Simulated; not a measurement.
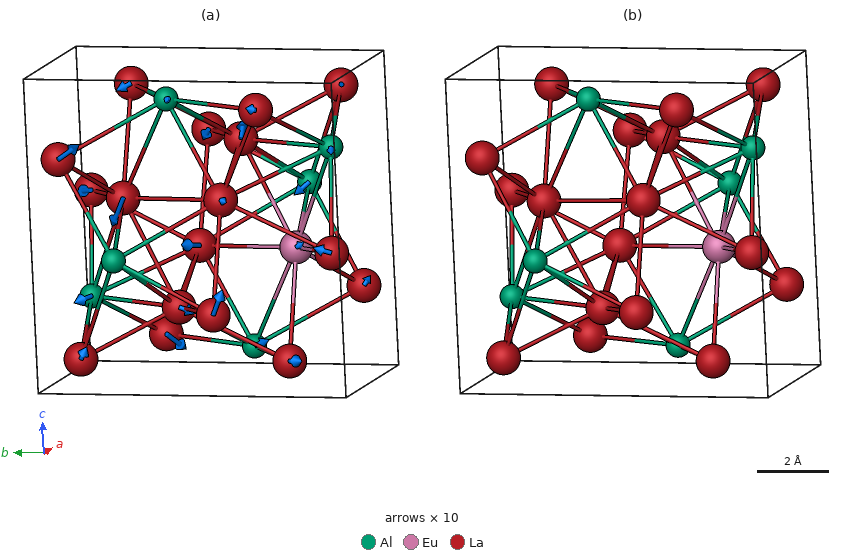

The structure of a defect cell of composition La₁₇EuAl₆ before (left) and after (right) a relaxation, at one scale. The blue arrows give the displacements, 10 times their true length.

A ball-and-stick model of the cell of the calculation, seen from a free direction.

Atoms near the defect were shaken at random by about 0.03 Å in each direction, so part of the fall in energy undoes that.

Computed with DFT PBEsol, scalar-relativistic, plane waves, PAW.

Input
```yaml
crystal:
  lattice:
    - [3.5384270178, 6.1287353737, -5.3728815031]
    - [3.5384270178, -6.1287353737, -5.3728815031]
    - [-7.0768540356, 0.0, -5.3728815031]
  atoms:
    - { symbol: Al, position: [0.7498367375, 0.4215070662, 0.080874465] }
    - { symbol: Al, position: [0.4198166453, 0.0849224953, 0.7523028706] }
    - { symbol: Al, position: [0.0833333333, 0.75, 0.4166666667] }
    - { symbol: Al, position: [0.9173945888, 0.2464830586, 0.5881276802] }
    - { symbol: Al, position: [0.589195661, 0.9140206705, 0.2506384977] }
    - { symbol: Al, position: [0.25, 0.5833333333, 0.9166666667] }
    - { symbol: Eu, position: [0.5962683613, 0.2436278889, 0.4128349613], spin: 6.0 }
    - { symbol: La, position: [0.2644659549, 0.9022007118, 0.0833333333] }
    - { symbol: La, position: [0.9311326215, 0.5688673785, 0.75] }
    - { symbol: La, position: [0.902485803, 0.0833701373, 0.2615725796] }
    - { symbol: La, position: [0.5688673785, 0.75, 0.9311326215] }
    - { symbol: La, position: [0.2394889531, 0.4193607699, 0.598059168] }
    - { symbol: La, position: [0.74391531, 0.9274033336, 0.5707777814] }
    - { symbol: La, position: [0.4179830631, 0.6022176509, 0.2367229671] }
    - { symbol: La, position: [0.0833333333, 0.2644659549, 0.9022007118] }
    - { symbol: La, position: [0.0688673785, 0.4311326215, 0.25] }
    - { symbol: La, position: [0.7355340451, 0.0977992882, 0.9166666667] }
    - { symbol: La, position: [0.4022007118, 0.7644659549, 0.5833333333] }
    - { symbol: La, position: [0.7702781409, 0.5878368351, 0.3963599099] }
    - { symbol: La, position: [0.4351969224, 0.2537984668, 0.0679033617] }
    - { symbol: La, position: [0.0977992882, 0.9166666667, 0.7355340451] }
    - { symbol: La, position: [0.9166666667, 0.7355340451, 0.0977992882] }
    - { symbol: La, position: [0.581695967, 0.4039072709, 0.7578912107] }
    - { symbol: La, position: [0.2448670006, 0.0674877105, 0.4334503307] }
basis:
  ecutwfc: 420
  xc_grid: 2
kpoints:
  mp_grid: { grid: [3, 3, 3], shift: [0.0, 0.0, 0.0] }
hamiltonian:
  xc: pbesol
scf:
  occupations: { method: gaussian, width: 0.05 }
  lower_state_search: "off"
output:
  forces: true
  stress: false
  eigenvalues: true
  populations: true
  hubbard: { sites: [{ species: Eu, l: f }] }
magnetization:
  spin_polarized: true
relax:
  adjacent_minimum: "off"
  f_tol: 0.03
  max_steps: 40
checkpoint:
  read: start.run
  write: ck
  compress: false
  write_wavefunctions: false
  write_every: 100000
```

Command:
```bash
dft run input.yaml --threads 8 --pin off --max-ram 14336MiB --backend cpu --events-out ev --progress --plain --runs-dir out
```

Describe what moved and what it gained.

Answer. La18 moves most: 0.11 Å along [1 1 −2]. Largest moves by element: La 0.11 Å, Al 0.07 Å, Eu 0.03 Å. The cell stays as it was. Among the contacts that change: Al5–La22 3.493 → 3.640 Å, Al4–La21 3.500 → 3.639 Å, Al4–La16 3.588 → 3.451 Å, Al6–La16 3.543 → 3.645 Å. The energy falls by 67.4 meV per cell of the calculation in 3 geometry steps. Largest force component: 0.23 eV/Å at the start, 0.021 eV/Å at the end.

Limits of the set-up: 4f states are treated without a Hubbard U.

Cost: the PBEsol relaxation behind this (24 atoms in its input) took 5.7 min on 8 threads of Arm Neoverse V2, with a peak memory of 5.2 GiB. The host was shared, and the program was a development build.
